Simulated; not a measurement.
```
Mg O
1.0
     2.12692   -2.12692    0.00000
     2.12692    2.12692    0.00000
     0.00000    0.00000    4.06242
Mg O
2 2
Cartesian
  0.0000 0.0000 0.0000
  2.1269 0.0000 2.0312
  2.1269 0.0000 0.0000
  0.0000 0.0000 2.0312
```

Space group I4/mmm; changed on purpose from its base cell (strain -0.0450 x Voigt [0, 0, 1, 0, 0, 0], atoms carried along); computed pressure about 8 GPa in this cell.

All numbers below come from an electronic-structure code, DFT PBE, scalar-relativistic, plane waves, PAW.

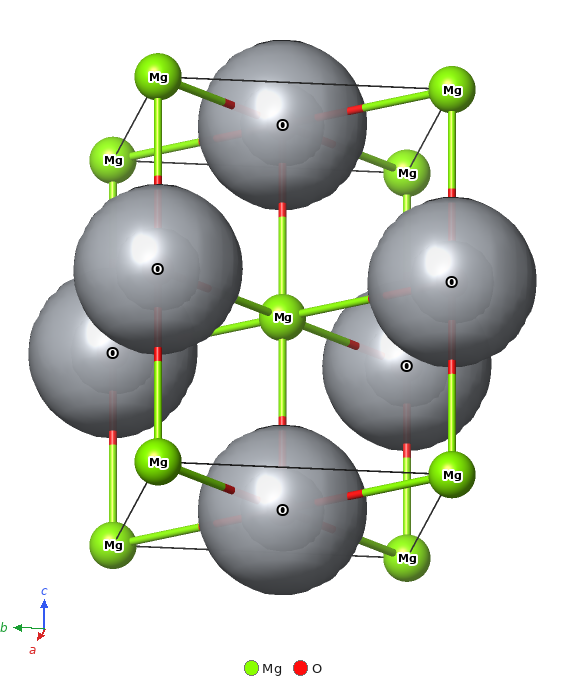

MgO. Isosurface of the ELF at 0.75 (grey), seen at an oblique angle. Only the valence region is drawn (cores and ρ < 0.01 e/Å³ removed). Sticks mark near contacts.

### What do the ELF domains correspond to?

At this value the surface marks out two regions wrapped around O (the valence shell of each), counted in one cell of 4 atoms. Regions shared between cells count once. Along the contacts the grid gives the following. Mg–O (2.03 Å): the ELF peaks at about 0.85 in the valence shell of O, 0.6 Å from its nucleus, and is about 0.35 at the midpoint (an ionic contact with no shared pair). Mg–O (2.13 Å): the ELF peaks at about 0.85 in the valence shell of O, 0.6 Å from its nucleus, and is about 0.30 at the midpoint (a closed-shell, largely ionic contact).

### Does the calculation give a band gap?

It is gapped, with a Kohn–Sham gap of 4.9 eV on the k-point mesh (the band edges may lie off the mesh, which would make the gap smaller).

Timing: the PBE single point behind this (2 atoms in its input) took 3 s of wall time on one thread of Arm Neoverse N1, with a peak memory of 0.27 GiB. The command was `dft run input.yaml --threads 1 --pin off --max-ram 2560MiB --backend cpu --events-out ev --progress --plain --runs-dir out`. The host was shared with other jobs. The program was a development build.
